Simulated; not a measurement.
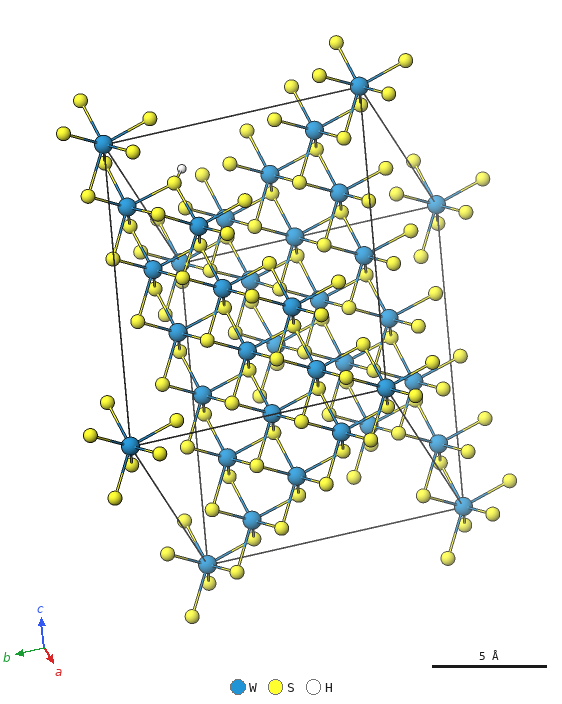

Ball-and-stick drawing of the structure, looking from a general direction. Thin lines show the simulation cell, with boundary atoms drawn in all their periodic places. A few atoms beyond the faces are included.

In words:

The material is HW$_{24}$S$_{48}$. It is base-centred monoclinic, space group Cm (No. 8). Content of the cell: 1 H, 24 W, 48 S (Z = 1). Each W atom is coordinated by six S in a trigonal prismatic arrangement at about 2.4 Å. The H atoms are each bonded to one S at about 1.4 Å. Some metal-metal contacts may not be counted. With all contacts inside bonding distance counted, the coordination numbers are S 3 to 4 (mean 3.0). Some metal-metal contacts may not be counted. The contacts within bonding distance build HW24S48 layers parallel to (1-11).

It goes back to a structure listed in the Materials Project, repeated into a supercell with a point defect put in. The atoms were relaxed in a fixed cell with the program, DFT PBE, scalar-relativistic, plane waves, PAW.

The PBE relaxation behind this (73 atoms in its input) took 1.9 min (wall time) on 4 threads of Intel Xeon at 2.8 GHz (Skylake/Cascade Lake), with a peak memory of 2.2 GiB. The host was shared, and the program was a development build.
